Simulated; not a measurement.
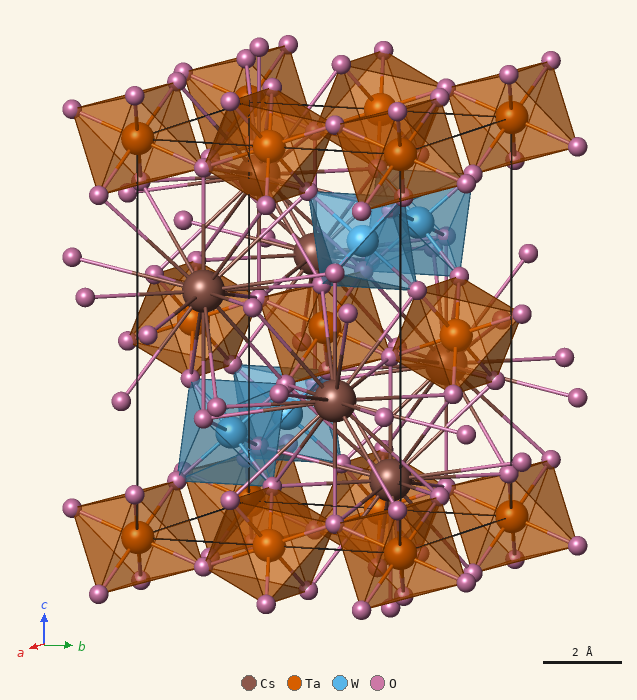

A polyhedral rendering, viewed slightly off an axis. The edges of the conventional unit cell are marked. Some atoms of the next cells are drawn as well.

CsTaWO₆, space group Imma (No. 74), a = 7.310 Å, b = 7.375 Å, c = 10.402 Å, α = 90.00°, β = 90.00°, γ = 90.00°. Provenance: a structure listed in the Materials Project. Earlier steps of the study may have refined or changed the cell and positions. It was run through an electronic-structure code as a DFT input.

This one geometry was computed with an electronic-structure code (DFT, plane waves, PAW) at five levels of theory: PBE, PBE with spin-orbit coupling, HSE06, PBE0 and r2SCAN. It was relaxed beforehand with r2SCAN.

Question: Which level gives the highest pressure at this volume, and what does that say about its equilibrium volume?

Answer: Highest: PBE (4.5 GPa) and PBE with spin-orbit coupling (4.3 GPa), which points to the largest equilibrium volume. Lowest, with the smallest volume: HSE06 (-1.2 GPa) and PBE0 (-1.2 GPa). Levels within 0.5 GPa of each other can't be told apart.

Question: How does the band gap change with the level of theory?

Answer: PBE with spin-orbit coupling: a gap of 2.85 eV, indirect; PBE: a gap of 2.96 eV, indirect; r2SCAN: a gap of 3.26 eV, indirect; HSE06: a gap of 4.22 eV, indirect; PBE0: a gap of 4.98 eV, indirect.

Question: Collect the results in a table.

Answer:
| level | cutoff (eV) | k-mesh of the run's cell | gap (eV) | pressure (GPa) |
| --- | --- | --- | --- | --- |
| PBE | 420 | 6×6×6 | 2.96 | 4.5 |
| PBE with spin-orbit coupling | 420 | 6×6×6 | 2.85 | 4.3 |
| HSE06 | 420 | 4×4×4 | 4.22 | -1.2 |
| PBE0 | 420 | 4×4×4 | 4.98 | -1.2 |
| r2SCAN | 500 | 6×6×6 | 3.26 | 0.0 |

Gaps are taken on the k-mesh, the band path or extra points of each run.

Cost: 5 timed runs behind this (inputs of 18 atoms) needed 23 s to 3.8 min of wall time each (median 29 s), on one NVIDIA H100 GPU, with 4 threads of AMD EPYC 7R13 (Zen 3). Among them: PBE band structure, 23 s; r2SCAN single point, 24 s; HSE06 single point, 3.3 min; PBE0 single point, 3.8 min. The times give a sense of scale, and aren't a controlled comparison. The hosts were shared, and the program was a development build.
